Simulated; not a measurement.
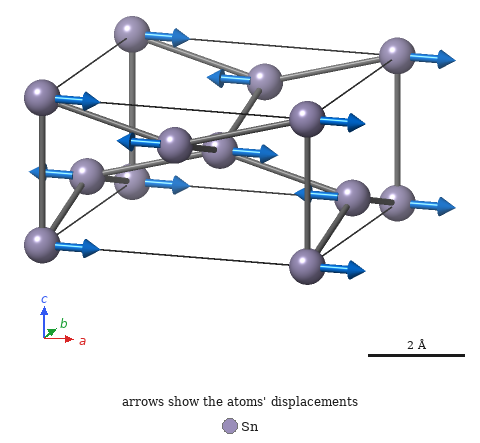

One vibrational mode of crystalline Sn at the zone centre. The blue arrows are the displacements of the atoms (eigenvector over the root of the mass), of arbitrary overall length and sign. A ball-and-stick model of the conventional cell (2 times the calculation's cell), seen slightly off an axis. Lengths and directions refer to the drawn axes.

These are results of DFT PBEsol, scalar-relativistic, plane waves, PAW, not measurements.

Input file:
```yaml
crystal:
  lattice:
    - [-2.9191260269, 2.9191260269, 1.5810029017]
    - [2.9191260269, -2.9191260269, 1.5810029017]
    - [2.9191260269, 2.9191260269, -1.5810029017]
  atoms:
    - { symbol: Sn, position: [0.75, 0.25, 0.5] }
    - { symbol: Sn, position: [0.0, 0.0, 0.0] }
basis:
  ecutwfc: 420
kpoints:
  mp_grid: { grid: [14, 14, 14] }
hamiltonian:
  xc: pbesol
scf:
  occupations: { method: fermi_dirac, width: 0.15 }
output:
  eigenvalues: true
phonons:
  method: dfpt
  eigenvectors: true
```

Launched with:
```bash
dft run input.yaml --threads 1 --pin off --max-ram 4096MiB --backend cpu --events-out ev --progress --plain --runs-dir out
```

The frequencies depend somewhat on the k-mesh and the smearing.

Q: Give the symmetry, activity and frequency of this mode.

A: This is the E_g mode (doubly degenerate; one member of the set is drawn) at 130 cm⁻¹, the highest optical level, Raman-active by symmetry. All motion is along a; atoms of one kind move against one another, with no net shift of their sublattice.

Timing: the PBEsol phonon run behind this took 90 s (wall time) on one thread of Arm Neoverse V2, with a peak memory of 1.5 GiB. The host was shared with other jobs. The program was a development build.
